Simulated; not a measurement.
# Single-point calculation of YbMn₂As₂ (part 2 of 3)

The same run, continued: YbMn₂As₂ (5 atoms in the cell); DFT PBE, scalar-relativistic, plane waves, PAW, spin-polarised; cutoff 420 eV, 6×6×4 k-mesh, Gaussian smearing of 0.1 eV, collinear spins. The structure derives from an entry of the Crystallography Open Database.

Geometry of the input (Å; fractional positions):
```
4.2400  0.0000  0.0000
-2.1200  3.6720  0.0000
0.0000  0.0000  6.9871
Yb 0.0000  0.0000  0.0000
Mn 0.3333  0.6667  0.6200
Mn 0.6667  0.3333  0.3800
As 0.3333  0.6667  0.2600
As 0.6667  0.3333  0.7400
```

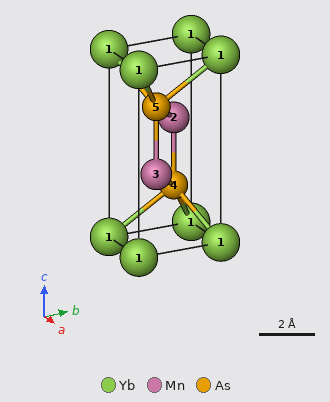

Figure 1. The structure (ball-and-stick view of the cell of the calculation, seen slightly off an axis; atoms are numbered from 1 in the order of the input). An atom can appear more than once, as a periodic image.

What the program printed, continued:
```
SCF iter   1: F=—  HF=-31309.728901 eV  |F-HF|=—  |Δ(HF+E_count)|=         —  Δρ=2.35e-1 (↑2.31e-1 ↓2.35e-1)  dr2=3.10e2  dr2_m=2.26e0  M=4.313 μB ∫|m|=5.247 μB  β_m=0.30  ethr=3.10e-3  ⟨swp⟩=5.6  Hψ=9910  notcnv=0  defer=13
preconditioner: auto → Kerker (q_TF=auto, 2.613 Å⁻¹)  [metal: Δε(μ)=0.001 eV  Ē_g=8.518 eV  σ=0.100 eV  W_gap=0.00  n_scr=34 (ndim 8)  ℏωp=24.1 eV  f_vac=0.003  D(μ)=63.67/eV (n_scr^D=1972)]
spin=Collinear: Kerker preconditioning applied to the charge; magnetization (m = ρ↑ − ρ↓) channel mixes plain (no charge-response kernel on spin).
SCF iter   2: F=—  HF=-31350.655605 eV  |F-HF|=—  |Δ(HF+E_count)|=    4.09e1  Δρ=1.65e-1 (↑1.65e-1 ↓1.27e-1)  dr2=1.03e2  dr2_m=6.31e-1  M=6.423 μB ∫|m|=6.822 μB  β_m=0.30  ethr=3.10e-3  ⟨swp⟩=4.2  Hψ=7551  notcnv=0  defer=128
SCF iter   3: F=—  HF=-31315.700485 eV  |F-HF|=—  |Δ(HF+E_count)|=    3.50e1  Δρ=7.51e-2 (↑7.51e-2 ↓7.49e-2)  dr2=1.94e1  dr2_m=1.98e-1  M=7.305 μB ∫|m|=7.572 μB  β_m=0.30  ethr=3.10e-3  ⟨swp⟩=3.9  Hψ=7814  notcnv=0  defer=209
SCF iter   4: F=—  HF=-31309.262012 eV  |F-HF|=—  |Δ(HF+E_count)|=    6.44e0  Δρ=5.38e-2 (↑5.23e-2 ↓5.38e-2)  dr2=1.00e1  dr2_m=1.44e-1  M=7.375 μB ∫|m|=7.659 μB  β_m=0.30  ethr=3.10e-3  ⟨swp⟩=3.5  Hψ=6751  notcnv=0  defer=206
SCF iter   5: F=—  HF=-31308.578721 eV  |F-HF|=—  |Δ(HF+E_count)|=   6.83e-1  Δρ=1.62e-1 (↑1.62e-1 ↓9.78e-2)  dr2=8.70e1  dr2_m=1.49e0  M=5.497 μB ∫|m|=7.370 μB  β_m=0.30  ethr=3.10e-3  ⟨swp⟩=4.3  Hψ=6614  notcnv=0  defer=211
SCF iter   6: F=—  HF=-31307.644147 eV  |F-HF|=—  |Δ(HF+E_count)|=   9.35e-1  Δρ=3.35e-2 (↑3.35e-2 ↓1.62e-2)  dr2=2.71e0  dr2_m=2.82e-1  M=7.250 μB ∫|m|=7.610 μB  β_m=0.30  ethr=3.10e-3  ⟨swp⟩=2.9  Hψ=4524  notcnv=0  defer=204
SCF iter   7: F=—  HF=-31309.711800 eV  |F-HF|=—  |Δ(HF+E_count)|=    2.07e0  Δρ=5.08e-2 (↑5.08e-2 ↓4.01e-2)  dr2=9.24e0  dr2_m=2.19e-1  M=7.562 μB ∫|m|=7.864 μB  β_m=0.30  ethr=3.10e-3  ⟨swp⟩=3.9  Hψ=6944  notcnv=0  defer=199
SCF iter   8: F=—  HF=-31308.849389 eV  |F-HF|=—  |Δ(HF+E_count)|=   8.62e-1  Δρ=4.12e-2 (↑4.12e-2 ↓3.60e-2)  dr2=7.35e0  dr2_m=1.50e-1  M=7.697 μB ∫|m|=7.991 μB  β_m=0.30  ethr=3.10e-3  ⟨swp⟩=2.0  Hψ=4262  notcnv=0  defer=199
SCF iter   9: F=—  HF=-31307.707323 eV  |F-HF|=—  |Δ(HF+E_count)|=    1.14e0  Δρ=2.80e-2 (↑2.80e-2 ↓2.52e-2)  dr2=3.75e0  dr2_m=8.42e-2  M=7.719 μB ∫|m|=8.019 μB  β_m=0.30  ethr=3.10e-3  ⟨swp⟩=2.4  Hψ=4382  notcnv=0  defer=204
SCF iter  10: F=—  HF=-31307.325996 eV  |F-HF|=—  |Δ(HF+E_count)|=   3.81e-1  Δρ=2.01e-2 (↑2.01e-2 ↓1.84e-2)  dr2=2.04e0  dr2_m=4.67e-2  M=7.726 μB ∫|m|=8.032 μB  β_m=0.30  ethr=3.10e-3  ⟨swp⟩=1.8  Hψ=3683  notcnv=0  defer=205
SCF iter  11: F=—  HF=-31307.565036 eV  |F-HF|=—  |Δ(HF+E_count)|=   2.39e-1  Δρ=2.44e-2 (↑2.44e-2 ↓2.37e-2)  dr2=2.90e0  dr2_m=4.41e-2  M=7.845 μB ∫|m|=8.141 μB  β_m=0.30  ethr=2.43e-3  ⟨swp⟩=1.7  Hψ=3366  notcnv=0  defer=206
SCF iter  12: F=—  HF=-31307.087755 eV  |F-HF|=—  |Δ(HF+E_count)|=   4.77e-1  Δρ=1.09e-2 (↑1.09e-2 ↓1.05e-2)  dr2=6.19e-1  dr2_m=1.17e-2  M=7.740 μB ∫|m|=8.054 μB  β_m=0.30  ethr=2.43e-3  ⟨swp⟩=2.5  Hψ=3776  notcnv=0  defer=206
SCF iter  13: F=—  HF=-31307.061574 eV  |F-HF|=—  |Δ(HF+E_count)|=   2.62e-2  Δρ=8.09e-3 (↑8.09e-3 ↓7.84e-3)  dr2=2.89e-1  dr2_m=4.05e-3  M=7.702 μB ∫|m|=8.031 μB  β_m=0.30  ethr=7.37e-4  ⟨swp⟩=1.5  Hψ=3252  notcnv=0  defer=203
Mixer restart at iter 13: flushing history
spin-set hold released at iteration 13 (the charge has settled, or the pull on large starting moments outlasts its swing): the magnetisation degrees of freedom join the quasi-Newton model from the next iteration; the mixer history was flushed
SCF iter  14: F=—  HF=-31307.251198 eV  |F-HF|=—  |Δ(HF+E_count)|=   1.90e-1  Δρ=6.46e-2 (↑6.46e-2 ↓5.08e-2)  dr2=1.69e1  dr2_m=2.04e-1  M=6.835 μB ∫|m|=7.580 μB  β_m=0.10  ethr=3.44e-4  ⟨swp⟩=2.9  Hψ=4071  notcnv=0  defer=203  recentre
SCF iter  15: F=—  HF=-31307.061567 eV  |F-HF|=—  |Δ(HF+E_count)|=   1.90e-1  Δρ=7.61e-3 (↑7.61e-3 ↓7.27e-3)  dr2=2.55e-1  dr2_m=3.48e-3  M=7.696 μB ∫|m|=8.027 μB  β_m=0.02  ethr=3.44e-4  ⟨swp⟩=2.2  Hψ=3906  notcnv=0  defer=203
SCF iter  16: F=—  HF=-31307.055467 eV  |F-HF|=—  |Δ(HF+E_count)|=   6.10e-3  Δρ=5.62e-3 (↑5.62e-3 ↓5.44e-3)  dr2=1.41e-1  dr2_m=2.05e-3  M=7.666 μB ∫|m|=8.007 μB  β_m=0.02  ethr=3.04e-4  ⟨swp⟩=1.1  Hψ=2440  notcnv=0  defer=203
SCF iter  17: F=—  HF=-31307.067323 eV  |F-HF|=—  |Δ(HF+E_count)|=   1.19e-2  Δρ=8.19e-3 (↑8.19e-3 ↓7.48e-3)  dr2=2.94e-1  dr2_m=3.17e-3  M=7.701 μB ∫|m|=8.034 μB  β_m=0.03  ethr=1.67e-4  ⟨swp⟩=1.1  Hψ=2451  notcnv=0  defer=203
SCF iter  18: F=—  HF=-31307.067590 eV  |F-HF|=—  |Δ(HF+E_count)|=   2.67e-4  Δρ=7.53e-3 (↑7.53e-3 ↓6.28e-3)  dr2=2.44e-1  dr2_m=1.96e-3  M=7.687 μB ∫|m|=8.027 μB  β_m=0.04  ethr=1.67e-4  ⟨swp⟩=1.1  Hψ=2439  notcnv=0  defer=203
SCF iter  19: F=—  HF=-31307.067725 eV  |F-HF|=—  |Δ(HF+E_count)|=   1.35e-4  Δρ=7.48e-3 (↑7.48e-3 ↓5.93e-3)  dr2=2.37e-1  dr2_m=1.78e-3  M=7.683 μB ∫|m|=8.027 μB  β_m=0.03  ethr=1.67e-4  ⟨swp⟩=1.1  Hψ=2442  notcnv=0  defer=203
SCF iter  20: F=—  HF=-31307.064247 eV  |F-HF|=—  |Δ(HF+E_count)|=   3.48e-3  Δρ=6.64e-3 (↑6.64e-3 ↓5.21e-3)  dr2=1.88e-1  dr2_m=1.38e-3  M=7.672 μB ∫|m|=8.019 μB  β_m=0.02  ethr=1.67e-4  ⟨swp⟩=1.1  Hψ=2449  notcnv=0  defer=203
SCF iter  21: F=—  HF=-31307.064348 eV  |F-HF|=—  |Δ(HF+E_count)|=   1.01e-4  Δρ=6.66e-3 (↑6.66e-3 ↓5.27e-3)  dr2=1.89e-1  dr2_m=1.36e-3  M=7.672 μB ∫|m|=8.019 μB  β_m=0.00  ethr=1.67e-4  ⟨swp⟩=1.1  Hψ=2453  notcnv=0  defer=203
SCF iter  22: F=—  HF=-31307.059396 eV  |F-HF|=—  |Δ(HF+E_count)|=   4.95e-3  Δρ=5.07e-3 (↑5.07e-3 ↓3.91e-3)  dr2=1.11e-1  dr2_m=6.97e-4  M=7.649 μB ∫|m|=8.004 μB  β_m=0.01  ethr=1.67e-4  ⟨swp⟩=1.1  Hψ=2443  notcnv=0  defer=203
SCF iter  23: F=—  HF=-31307.056153 eV  |F-HF|=—  |Δ(HF+E_count)|=   3.24e-3  Δρ=2.28e-3 (↑2.28e-3 ↓2.02e-3)  dr2=1.28e-2  dr2_m=1.26e-3  M=7.550 μB ∫|m|=7.944 μB  β_m=0.01  ethr=1.32e-4  ⟨swp⟩=1.4  Hψ=2811  notcnv=0  defer=205
SCF iter  24: F=—  HF=-31307.054619 eV  |F-HF|=—  |Δ(HF+E_count)|=   1.53e-3  Δρ=1.25e-3 (↑1.25e-3 ↓8.61e-4)  dr2=8.92e-4  dr2_m=7.78e-4  M=7.573 μB ∫|m|=7.958 μB  β_m=0.10  ethr=1.52e-5  ⟨swp⟩=1.6  Hψ=3046  notcnv=0  defer=204
SCF iter  25: F=—  HF=-31307.053849 eV  |F-HF|=—  |Δ(HF+E_count)|=   7.69e-4  Δρ=1.26e-3 (↑1.26e-3 ↓6.61e-4)  dr2=2.13e-3  dr2_m=6.70e-4  M=7.575 μB ∫|m|=7.958 μB  β_m=0.26  ethr=1.06e-6  ⟨swp⟩=2.0  Hψ=3748  notcnv=0  defer=204
SCF iter  26: F=—  HF=-31307.053323 eV  |F-HF|=—  |Δ(HF+E_count)|=   5.27e-4  Δρ=9.53e-4 (↑9.53e-4 ↓8.24e-4)  dr2=1.34e-3  dr2_m=5.81e-4  M=7.551 μB ∫|m|=7.940 μB  β_m=0.74  ethr=1.06e-6  ⟨swp⟩=2.2  Hψ=3436  notcnv=0  defer=204
SCF iter  27: F=—  HF=-31307.054343 eV  |F-HF|=—  |Δ(HF+E_count)|=   1.02e-3  Δρ=1.58e-3 (↑1.58e-3 ↓1.03e-3)  dr2=4.27e-3  dr2_m=5.86e-4  M=7.493 μB ∫|m|=7.902 μB  β_m=0.17  ethr=1.06e-6  ⟨swp⟩=2.0  Hψ=4361  notcnv=0  defer=204  recentre
SCF iter  28: F=—  HF=-31307.053911 eV  |F-HF|=—  |Δ(HF+E_count)|=   4.31e-4  Δρ=8.22e-4 (↑8.22e-4 ↓6.44e-4)  dr2=4.72e-4  dr2_m=4.43e-4  M=7.529 μB ∫|m|=7.924 μB  β_m=0.21  ethr=1.06e-6  ⟨swp⟩=2.0  Hψ=4363  notcnv=0  defer=204
SCF iter  29: F=—  HF=-31307.054831 eV  |F-HF|=—  |Δ(HF+E_count)|=   9.19e-4  Δρ=2.07e-3 (↑2.07e-3 ↓1.65e-3)  dr2=1.76e-2  dr2_m=8.03e-5  M=7.479 μB ∫|m|=7.884 μB  β_m=0.12  ethr=5.62e-7  ⟨swp⟩=3.0  Hψ=4701  notcnv=0  defer=204  recentre
SCF iter  30: F=—  HF=-31307.054011 eV  |F-HF|=—  |Δ(HF+E_count)|=   8.20e-4  Δρ=6.90e-4 (↑6.89e-4 ↓6.90e-4)  dr2=6.00e-4  dr2_m=3.39e-4  M=7.497 μB ∫|m|=7.902 μB  β_m=0.80  ethr=5.62e-7  ⟨swp⟩=2.8  Hψ=4495  notcnv=0  defer=204
SCF iter  31: F=—  HF=-31307.054636 eV  |F-HF|=—  |Δ(HF+E_count)|=   6.26e-4  Δρ=7.71e-4 (↑7.71e-4 ↓5.69e-4)  dr2=1.68e-3  dr2_m=1.61e-4  M=7.361 μB ∫|m|=7.807 μB  β_m=0.78  ethr=5.62e-7  ⟨swp⟩=2.0  Hψ=4727  notcnv=0  defer=204
SCF iter  32: F=—  HF=-31307.054578 eV  |F-HF|=—  |Δ(HF+E_count)|=   5.88e-5  Δρ=7.57e-4 (↑7.57e-4 ↓6.53e-4)  dr2=2.52e-3  dr2_m=4.38e-5  M=7.275 μB ∫|m|=7.743 μB  β_m=0.86  ethr=5.62e-7  ⟨swp⟩=2.6  Hψ=4564  notcnv=0  defer=204
SCF iter  33: F=—  HF=-31307.054520 eV  |F-HF|=—  |Δ(HF+E_count)|=   5.72e-5  Δρ=2.49e-4 (↑2.49e-4 ↓2.29e-4)  dr2=2.78e-4  dr2_m=5.60e-6  M=7.276 μB ∫|m|=7.745 μB  β_m=0.93  ethr=5.62e-7  ⟨swp⟩=1.2  Hψ=2440  notcnv=0  defer=204
SCF iter  34: F=—  HF=-31307.054529 eV  |F-HF|=—  |Δ(HF+E_count)|=   8.15e-6  Δρ=3.06e-5 (↑1.63e-5 ↓3.06e-5)  dr2=2.28e-6  dr2_m=1.26e-7  M=7.282 μB ∫|m|=7.750 μB  β_m=0.91  ethr=3.30e-7  ⟨swp⟩=1.4  Hψ=2549  notcnv=0  defer=204
SCF iter  35: F=—  HF=-31307.054521 eV  |F-HF|=—  |Δ(HF+E_count)|=   8.07e-6  Δρ=5.50e-5 (↑5.50e-5 ↓4.02e-5)  dr2=1.21e-5  dr2_m=3.32e-7  M=7.283 μB ∫|m|=7.751 μB  β_m=0.91  ethr=2.72e-9  ⟨swp⟩=2.1  Hψ=4476  notcnv=0  defer=204
SCF iter  36: F=—  HF=-31307.054520 eV  |F-HF|=—  |Δ(HF+E_count)|=   8.69e-8  Δρ=5.13e-5 (↑5.13e-5 ↓3.29e-5)  dr2=8.64e-6  dr2_m=1.55e-7  M=7.283 μB ∫|m|=7.751 μB  β_m=0.77  ethr=2.72e-9  ⟨swp⟩=2.0  Hψ=3208  notcnv=0  defer=204
SCF iter  37: F=—  HF=-31307.054520 eV  |F-HF|=—  |Δ(HF+E_count)|=   3.92e-7  Δρ=4.85e-6 (↑4.85e-6 ↓2.99e-6)  dr2=6.63e-8  dr2_m=3.92e-9  M=7.284 μB ∫|m|=7.751 μB  β_m=0.74  ethr=1.19e-10  ⟨swp⟩=11.7  Hψ=14870  notcnv=0
SCF iter  38: F=-31307.054520 eV  HF=-31307.054520 eV  |F-HF|=1.35e-8  |Δ(HF+E_count)|=   4.96e-9  Δρ=2.49e-6 (↑2.49e-6 ↓1.45e-6)  dr2=2.09e-8  dr2_m=6.59e-10  M=7.284 μB ∫|m|=7.752 μB  ethr=7.89e-11  ⟨swp⟩=4.5  Hψ=8908  notcnv=0
SCF 1 converged in 38 iterations: F = -31307.054520 eV  dr2 = 2.09e-8
  greatest PAW one-centre occupation: 1.002 electrons in one spin orbital (limit 2), on the Mn atom at site 2 (counted from 0), in its partial waves of l = 1
```

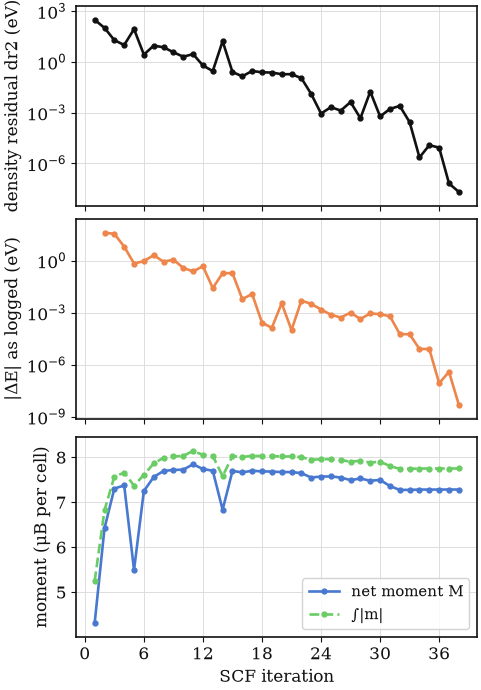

Figure 2. Convergence of the self-consistent field: density residual dr2, size of the energy change and magnetic moment against the SCF iteration. The residual falls unevenly and jumps up by a factor of two or more 9 times on the way down. The net moment goes from 4.3 to 7.3 μB per cell.

```
SCF converged after 38 iterations
Magnetization: 7.2838 μB (45.6419 up, 38.3581 down)
Absolute magnetization: 7.7664 μB (∫|ρ↑−ρ↓|, with the PAW one-centre terms)
Spin contamination: 0.3342 ħ² per cell (⟨S²⟩ above its minimum at these occupations)
Per-site moments (μB) at R_I (Å): [(-0.017451221508058654, 1.2574741329110795), (3.3838979496008905, 1.03758965739), (3.3838979496008905, 1.0375896573899999), (-0.06333668435683844, 1.03758965739), (-0.06333668435683891, 1.0375896573899999)]
Free energy (F): -31307.054520 eV
Harris-Foulkes:  -31307.054520 eV  (|F-HF|=1.35e-8)
Internal energy: -31307.006776 eV  (E = F + TS)
E sigma→0 (E₀):  -31307.030648 eV
Entropy (-TS):   -0.047744 eV (-9.549 meV/atom)
Fermi energy:    11.399080 eV
--- Per-component energies (eV) ---
  E_band       = -991.790170
  E_kinetic    = 1164.202669
  E_local      = -13862.137642  (includes V_loc(G=0)·N_el)
  E_nonlocal   = -297.793084
  E_hartree    = 6340.293293
  E_xc         = -545.827862
  E_vxc        = -648.566233  (∫ρ·V_xc dr)
  E_paw        = -13632.052206  (= ΣΔE_a)
  E_vpaw       = -28.086183  (= ΣTr[D̂ρ^β])
  E_aug_tail   = -0.000003  (compensation charges beyond the density's cutoff)
  E_ewald      = -10473.691939
  E_smearing   = -0.047744  (= −TS)
  E_closure    = -0.000000  (closes the sum)
  Σ components = -31307.054520   (vs F -31307.054520, Δ=0.00e0)
--- Forces (eV/Å), atoms counted from 1 ---
  atom   1  Yb     0.00000000    -0.00000000     0.00000000
  atom   2  Mn     0.00000000    -0.00000000     0.13866908
  atom   3  Mn     0.00000000     0.00000000    -0.13866908
  atom   4  As     0.00000000    -0.00000000     0.04091832
  atom   5  As    -0.00000000     0.00000000    -0.04091832
  max |Σ_I F_I| component: 3.47e-17 eV/Å
--- Stress (GPa, compression-positive) ---
       -6.052670      -0.000000      -0.000000
       -0.000000      -6.052670      -0.000000
       -0.000000       0.000000      -4.367769
  P = ⅓ Tr σ = -5.4910 GPa (-54.910 kbar)
```

The PBE single point behind this (5 atoms in its input) took 7.6 s of wall time on 8 threads of Arm Neoverse V2, with a peak memory of 0.74 GiB. Command: `dft run input.yaml --threads 8 --pin off --max-ram 14336MiB --backend cpu --events-out ev --progress --plain --runs-dir out`. The host was shared with other jobs. The program was a development build.
